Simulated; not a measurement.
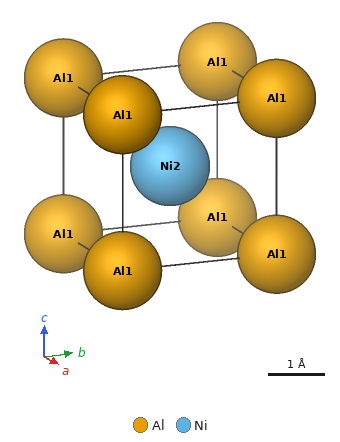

Figure 1. The structure as given in the input (spheres-only view of the cell of the calculation, seen slightly off an axis; atoms are numbered from 1 in the order of the input). An atom can appear more than once, as a periodic image.

# AlNi: a changed input and its effect

System: AlNi (Pmmm, 2 atoms in the cell).
Method of run A: DFT PBE, scalar-relativistic, plane waves, PAW, PAW set soft_1, no spin polarisation.

The structure derives from a Materials Project entry. Text and figures count atoms from 1; the logs count them from 0 in places.

**The input, run A**
```yaml
crystal:
  lattice:
    - [1.9676675471, -1.9676349857, 0.0]
    - [2.1175942656, 2.1175641853, 0.0]
    - [0.0, 0.0, 2.9004437058]
  atoms:
    - { symbol: Al, position: [0.0, 0.0, 0.0] }
    - { symbol: Ni, position: [0.5, 0.5, 0.5] }
basis:
  ecutwfc: 520.0
kpoints:
  mp_grid: { grid: [16, 16, 16] }
hamiltonian:
  xc: pbe
  pseudopotentials: { kind: paw, paw: { folder: soft_1 } }
scf:
  occupations: { method: gaussian, width: 0.15 }
output:
  forces: true
  stress: true
  eigenvalues: true
```

Command:
```bash
dft run input.yaml --threads 2 --pin off --max-ram 4096MiB --backend cpu --events-out ev --progress --plain --runs-dir out
```

Hardware: 2 threads of Arm Neoverse N1, 98 GiB of memory available, shared host.

**Output, shortened to warnings, some set-up lines, iterations and results (run A)**
```
Warning: 4 symmetry operations that the atoms keep within the bar at which the run's group was sought (crystal.symmetry.tolerance 1.0e-5, or twice it) were not taken beside the 4 unitary ones that the detection took (of a slab, those that keep its plane). If the more symmetric cell is meant, write the vectors of crystal.lattice to more decimals, or, with the positions in fractional coordinates, …
Basis set: ecut = 520 eV, 663 PW (Γ), exchange–correlation on 48×48×48 points (8 copies of the dense FFT grid, shifted against one another)
Symmetry: 4 space group operations
k-points: 1170 of 4096
Initial density: superposition of atomic densities (chi_scale 0.1, normalization cell, long waves kept (reshape's long-wave potential 0.00 eV rms))
[...]
SCF iter   1: F=—  HF=-6378.947043 eV  |F-HF|=—  |Δ(HF+E_count)|=         —  Δρ=9.79e-2  dr2=2.09e0  ethr=3.10e-3  ⟨swp⟩=4.1  Hψ=77896  notcnv=0
SCF iter   2: F=—  HF=-6378.754624 eV  |F-HF|=—  |Δ(HF+E_count)|=   1.92e-1  Δρ=6.39e-2  dr2=1.03e0  ethr=3.10e-3  ⟨swp⟩=2.0  Hψ=31702  notcnv=0  defer=333
SCF iter   3: F=—  HF=-6378.554515 eV  |F-HF|=—  |Δ(HF+E_count)|=   2.00e-1  Δρ=2.87e-2  dr2=1.59e-1  ethr=3.10e-3  ⟨swp⟩=2.0  Hψ=22224  notcnv=0  defer=333
SCF iter   4: F=—  HF=-6378.529816 eV  |F-HF|=—  |Δ(HF+E_count)|=   2.47e-2  Δρ=4.74e-3  dr2=3.12e-3  ethr=7.55e-4  ⟨swp⟩=2.1  Hψ=31382  notcnv=0  defer=303
SCF iter   5: F=—  HF=-6378.530135 eV  |F-HF|=—  |Δ(HF+E_count)|=   3.20e-4  Δρ=1.03e-3  dr2=1.59e-4  ethr=1.48e-5  ⟨swp⟩=2.5  Hψ=28633  notcnv=0  defer=293
SCF iter   6: F=—  HF=-6378.530113 eV  |F-HF|=—  |Δ(HF+E_count)|=   2.25e-5  Δρ=2.36e-4  dr2=8.93e-6  ethr=7.59e-7  ⟨swp⟩=2.0  Hψ=22822  notcnv=0  defer=293
SCF iter   7: F=—  HF=-6378.530052 eV  |F-HF|=—  |Δ(HF+E_count)|=   6.10e-5  Δρ=3.17e-5  dr2=1.91e-7  ethr=4.25e-8  ⟨swp⟩=2.1  Hψ=23797  notcnv=0  defer=293
SCF iter   8: F=-6378.530052 eV  HF=-6378.530052 eV  |F-HF|=2.33e-10  |Δ(HF+E_count)|=   2.49e-8  Δρ=1.15e-6  dr2=3.42e-10  ethr=4.76e-10  ⟨swp⟩=5.6  Hψ=69933  notcnv=0
SCF 1 converged in 8 iterations: F = -6378.530052 eV  dr2 = 3.42e-10
SCF converged after 8 iterations
Free energy (F): -6378.530052 eV
Harris-Foulkes:  -6378.530052 eV  (|F-HF|=2.33e-10)
Internal energy: -6378.519729 eV  (E = F + TS)
E sigma→0 (E₀):  -6378.524891 eV
Entropy (-TS):   -0.010322 eV (-5.161 meV/atom)
Fermi energy:    13.696651 eV
--- Per-component energies (eV) ---
  E_band       = -341.812404
  E_kinetic    = 367.360935
  E_local      = -3765.221178  (includes V_loc(G=0)·N_el)
  E_nonlocal   = -107.567677
  E_hartree    = 1973.826510
  E_xc         = -152.216347
  E_vxc        = -177.012556  (∫ρ·V_xc dr)
  E_paw        = -2128.544700  (= ΣΔE_a)
  E_vpaw       = -607.026277  (= ΣTr[D̂ρ^β])
  E_aug_tail   = 0.000411  (compensation charges beyond the density's cutoff)
  E_ewald      = -2566.157683
  E_smearing   = -0.010322  (= −TS)
  E_closure    = 0.000000  (closes the sum)
  Σ components = -6378.530052   (vs F -6378.530052, Δ=0.00e0)
--- Forces (eV/Å), atoms counted from 1 ---
  atom   1  Al     0.00000000     0.00000000     0.00000000
  atom   2  Ni     0.00000000     0.00000000     0.00000000
  max |Σ_I F_I| component: 3.94e-31 eV/Å
--- Stress (GPa, compression-positive) ---
        0.932039      -2.742408       0.000000
       -2.742408       0.935534       0.000000
        0.000000       0.000000      -0.449376
  P = ⅓ Tr σ = 0.4727 GPa (4.727 kbar)
```

For run B the input was changed thus:
```diff
-    - [2.1175942656, 2.1175641853, 0.0]
+    - [2.0426309064, 2.0425995855, 0.0]
+  n_extra_bands: 2
+  mixing: { algorithm: broyden, beta: 0.3 }
```

How does run B compare with run A?

With the same functional and potentials, run B lies 4.5 meV per atom higher. The pressure goes from 0.47 to 6.60 GPa. The volume per atom goes from 12.09 to 11.66 Å³. The SCF takes 11 iterations against 8. The plane waves at Γ go from 663 to 615.

**Output, shortened to warnings, some set-up lines, iterations and results (run B)**
```
Warning: 4 symmetry operations that the atoms keep within the bar at which the run's group was sought (crystal.symmetry.tolerance 1.0e-5, or twice it) were not taken beside the 4 unitary ones that the detection took (of a slab, those that keep its plane). If the more symmetric cell is meant, write the vectors of crystal.lattice to more decimals, or, with the positions in fractional coordinates, …
Basis set: ecut = 520 eV, 615 PW (Γ), exchange–correlation on 48×48×48 points (8 copies of the dense FFT grid, shifted against one another)
Symmetry: 4 space group operations
k-points: 1170 of 4096
Initial density: superposition of atomic densities (chi_scale 0.1, normalization cell, long waves kept (reshape's long-wave potential 0.00 eV rms))
[...]
SCF iter   1: F=—  HF=-6378.903508 eV  |F-HF|=—  |Δ(HF+E_count)|=         —  Δρ=9.04e-2  dr2=1.75e0  ethr=3.10e-3  ⟨swp⟩=4.0  Hψ=70708  notcnv=0
SCF iter   2: F=—  HF=-6378.697618 eV  |F-HF|=—  |Δ(HF+E_count)|=   2.06e-1  Δρ=3.56e-2  dr2=2.41e-1  ethr=3.10e-3  ⟨swp⟩=3.0  Hψ=36056  notcnv=0  κ⁻¹=1.0e0(r=1)
SCF iter   3: F=—  HF=-6378.591577 eV  |F-HF|=—  |Δ(HF+E_count)|=   1.06e-1  Δρ=1.68e-2  dr2=1.04e-1  ethr=1.15e-3  ⟨swp⟩=3.0  Hψ=29638  notcnv=0  κ⁻¹=2.1e-2(r=2)
SCF iter   4: F=—  HF=-6378.521931 eV  |F-HF|=—  |Δ(HF+E_count)|=   6.96e-2  Δρ=5.39e-3  dr2=5.62e-3  ethr=4.93e-4  ⟨swp⟩=2.0  Hψ=25757  notcnv=0  κ⁻¹=3.5e-5(r=3)
SCF iter   5: F=—  HF=-6378.521314 eV  |F-HF|=—  |Δ(HF+E_count)|=   6.17e-4  Δρ=2.46e-3  dr2=1.06e-3  ethr=2.68e-5  ⟨swp⟩=2.5  Hψ=33138  notcnv=0  κ⁻¹=6.9e-7(r=4)
SCF iter   6: F=—  HF=-6378.521147 eV  |F-HF|=—  |Δ(HF+E_count)|=   1.67e-4  Δρ=8.16e-4  dr2=1.30e-4  ethr=5.05e-6  ⟨swp⟩=2.1  Hψ=22201  notcnv=0  κ⁻¹=6.9e-7(r=5)
SCF iter   7: F=—  HF=-6378.521128 eV  |F-HF|=—  |Δ(HF+E_count)|=   1.85e-5  Δρ=1.68e-4  dr2=2.70e-6  ethr=6.17e-7  ⟨swp⟩=2.1  Hψ=21075  notcnv=0  κ⁻¹=9.8e-9(r=6)
SCF iter   8: F=—  HF=-6378.521131 eV  |F-HF|=—  |Δ(HF+E_count)|=   2.23e-6  Δρ=1.50e-4  dr2=3.54e-6  ethr=1.29e-8  ⟨swp⟩=2.0  Hψ=27603  notcnv=0  κ⁻¹=8.8e-10(r=7)
SCF iter   9: F=—  HF=-6378.521131 eV  |F-HF|=—  |Δ(HF+E_count)|=   5.96e-7  Δρ=1.66e-4  dr2=4.26e-6  ethr=1.29e-8  ⟨swp⟩=1.0  Hψ=15210  notcnv=0  κ⁻¹=3.9e-10(r=8)
SCF iter  10: F=—  HF=-6378.521131 eV  |F-HF|=—  |Δ(HF+E_count)|=   1.42e-7  Δρ=3.61e-5  dr2=2.04e-7  ethr=1.29e-8  ⟨swp⟩=2.7  Hψ=26583  notcnv=0  κ⁻¹=3.9e-11(r=8)
SCF iter  11: F=-6378.521131 eV  HF=-6378.521131 eV  |F-HF|=3.82e-11  |Δ(HF+E_count)|=   9.79e-9  Δρ=1.20e-6  dr2=3.30e-10  ethr=4.76e-10  ⟨swp⟩=4.1  Hψ=53057  notcnv=0
SCF 1 converged in 11 iterations: F = -6378.521131 eV  dr2 = 3.30e-10
SCF converged after 11 iterations
Stability not checked: this state was not tested for a lower state beside it, because the mixer in use, unlike msr1, does not test its closes by its own steps (another_mixer; see scf.mixing.algorithm and scf.lower_state_search)
Free energy (F): -6378.521131 eV
Harris-Foulkes:  -6378.521131 eV  (|F-HF|=3.82e-11)
Internal energy: -6378.511379 eV  (E = F + TS)
E sigma→0 (E₀):  -6378.516255 eV
Entropy (-TS):   -0.009752 eV (-4.876 meV/atom)
Fermi energy:    14.310797 eV
--- Per-component energies (eV) ---
  E_band       = -331.061159
  E_kinetic    = 368.844915
  E_local      = -3712.126049  (includes V_loc(G=0)·N_el)
  E_nonlocal   = -107.517590
  E_hartree    = 1952.349658
  E_xc         = -152.843011
  E_vxc        = -177.844476  (∫ρ·V_xc dr)
  E_paw        = -2128.635022  (= ΣΔE_a)
  E_vpaw       = -607.116901  (= ΣTr[D̂ρ^β])
  E_aug_tail   = 0.000429  (compensation charges beyond the density's cutoff)
  E_ewald      = -2598.584709
  E_smearing   = -0.009752  (= −TS)
  E_closure    = 0.000000  (closes the sum)
  Σ components = -6378.521131   (vs F -6378.521131, Δ=0.00e0)
--- Forces (eV/Å), atoms counted from 1 ---
  atom   1  Al     0.00000000     0.00000000    -0.00000000
  atom   2  Ni    -0.00000000     0.00000000     0.00000000
  max |Σ_I F_I| component: 1.00e-28 eV/Å
--- Stress (GPa, compression-positive) ---
        7.283812      -1.853896      -0.000000
       -1.853896       7.287883       0.000000
       -0.000000       0.000000       5.218258
  P = ⅓ Tr σ = 6.5967 GPa (65.967 kbar)
```

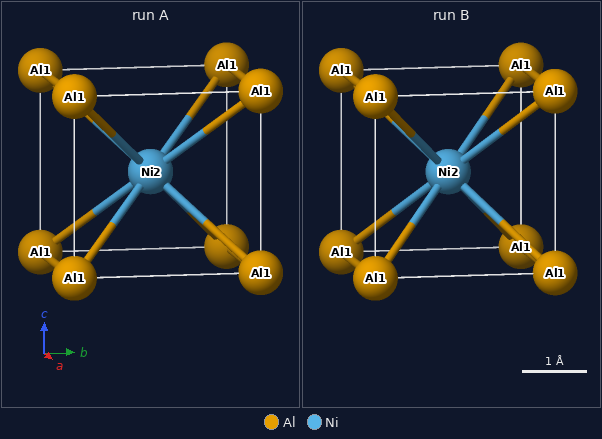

Figure 2. The two input geometries at one scale (ball-and-stick view of the cell of the calculation, seen slightly off an axis). The atoms keep their places relative to the cell (all moves are under 0.005 Å). The drawn cell changes as follows: a stays at 2.783 Å, b 2.995 → 2.889 Å (−3.5 %), c stays at 2.900 Å; the volume changes by −3.5 %. Among the contacts that change: Al1–Ni2 2.506 → 2.475 Å.

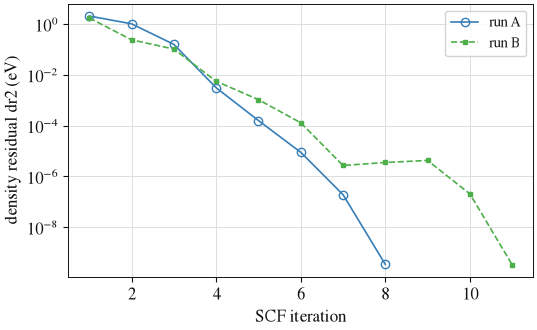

Figure 3. Convergence of the two runs: density residual dr2 against the SCF iteration. Run A takes 8 iterations in all, and run B takes 11.

**The two runs side by side**

| quantity | run A | run B |
| --- | --- | --- |
| outcome | converged | converged |
| free energy per atom (eV) | −3189.2650 | −3189.2606 |
| energy per atom, smearing taken to zero (eV) | −3189.2624 | −3189.2581 |
| gap on the mesh (eV) | 0.00 | 0.00 |
| pressure (GPa) | 0.47 | 6.60 |
| volume per atom (Å³) | 12.09 | 11.66 |
| largest force (eV/Å) | 0.000 | 0.000 |
| SCF iterations | 8 | 11 |
| irreducible k-points | 1170 | 1170 |
| plane waves at Γ | 663 | 615 |
| wall time (shared host) | 28 s | 31 s |

For both runs: Warnings: near-symmetries of the structure were not used. The run has no spin polarisation, so a magnetic state may lie lower. For run B: The cell is under a pressure of 6.6 GPa at this level, so it is not at its volume of zero pressure.
